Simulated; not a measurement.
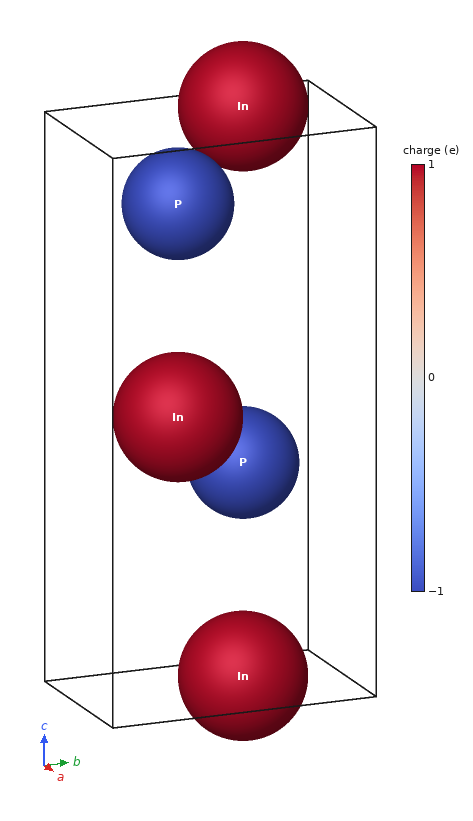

The crystal in a spheres-only representation, seen slightly off an axis. Atoms at the boundary of the simulation cell (the box) are drawn once for each face, edge or corner they touch. The atoms of this InP cell are coloured by their Bader charge.

Computational set-up: DFT r2SCAN, scalar-relativistic, plane waves, PAW, a basis cut at 500 eV, a 6×6×4 sampling of the Brillouin zone, Gaussian smearing of 0.02 eV, no spin polarisation.

> Which atoms are positive and which negative?

Most positive: In; most negative: P. Charges: about In +1.0 e; P -1.0 e.

The model was built from a structure listed in the Materials Project. Earlier steps of the study may have refined or changed the cell and positions. The program was used for an electronic-structure calculation on it.

A run of the r2SCAN single point behind this (4 atoms in its input) took 3.6 min (wall time) on one thread of AMD EPYC 7571, with a peak memory of 0.69 GiB. The host was shared with other jobs. The program was a development build.
